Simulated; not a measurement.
Read the following structure.

```cif
data_structure
_symmetry_space_group_name_H-M 'R 3 m :H'
_symmetry_Int_Tables_number 160
_cell_length_a 3.9649
_cell_length_b 3.9649
_cell_length_c 19.4332
_cell_angle_alpha 90.000
_cell_angle_beta 90.000
_cell_angle_gamma 120.000
_cell_volume 264.57
loop_
_atom_site_label
_atom_site_type_symbol
_atom_site_symmetry_multiplicity
_atom_site_Wyckoff_symbol
_atom_site_fract_x
_atom_site_fract_y
_atom_site_fract_z
_atom_site_occupancy
Ga1 Ga 3 a 0.00000 0.00000 0.00236 1
Ga2 Ga 3 a 0.33333 0.66667 0.16422 1
P1 P 3 a 0.33333 0.66667 0.04168 1
As1 As 3 a 0.66667 0.33333 0.20840 1
```

> Summarise the structure in words.

The structure is one of Ga₂AsP. It belongs to space group R3m (No. 160) and has a rhombohedral (trigonal R) lattice. Cell content 6 Ga, 3 As, 3 P; Z = 3. P is coordinated by four Ga in a tetrahedral arrangement at 2.38 to 2.41 Å. Each As atom has four Ga in a tetrahedral arrangement at 2.44 to 2.47 Å around it. Ga takes two kinds of site: 3a with three P and one As in a tetrahedral arrangement (2.41 Å to P, 2.47 Å to As); 3a with three As and one P in a tetrahedral arrangement (2.44 Å to As, 2.38 Å to P). The bonds build a three-dimensional framework.

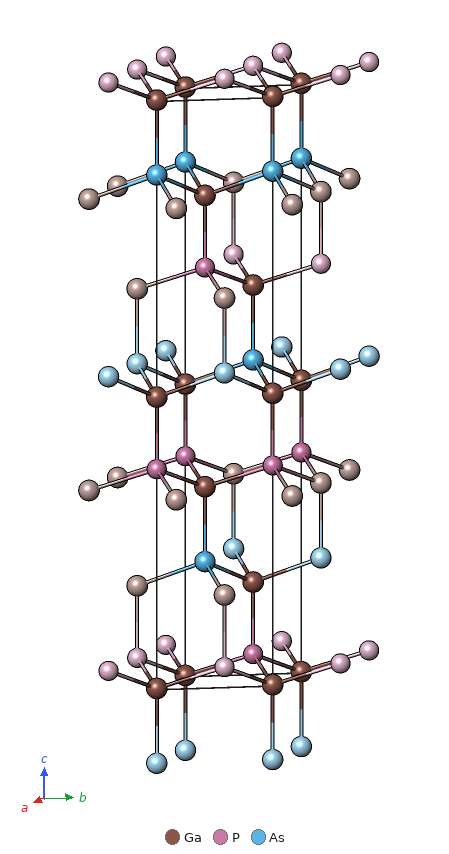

An orthographic ball-and-stick view of the structure, slightly off an axis. Atoms at the boundary of the conventional unit cell (the box) are drawn once for each face, edge or corner they touch. Atoms of adjacent cells appear where they bond to atoms in the box, in fainter colours. Colours: gallium brown, arsenic blue, phosphorus pink.

The cell started as a structure listed in the Materials Project. It was relaxed with DFT r2SCAN, scalar-relativistic, plane waves, PAW under a constraint or pressure on the cell, so some stress remains.

Run time: a run of the calculation behind this (4 atoms in its input) took 2.7 min on one thread of Intel Xeon 6975P-C (Granite Rapids), with a peak memory of 0.92 GiB. Command: `dft run input.yaml --threads 1 --pin off --max-ram 2560MiB --backend cpu --events-out ev --progress --plain --runs-dir out`. The host was shared, and the program was a development build.
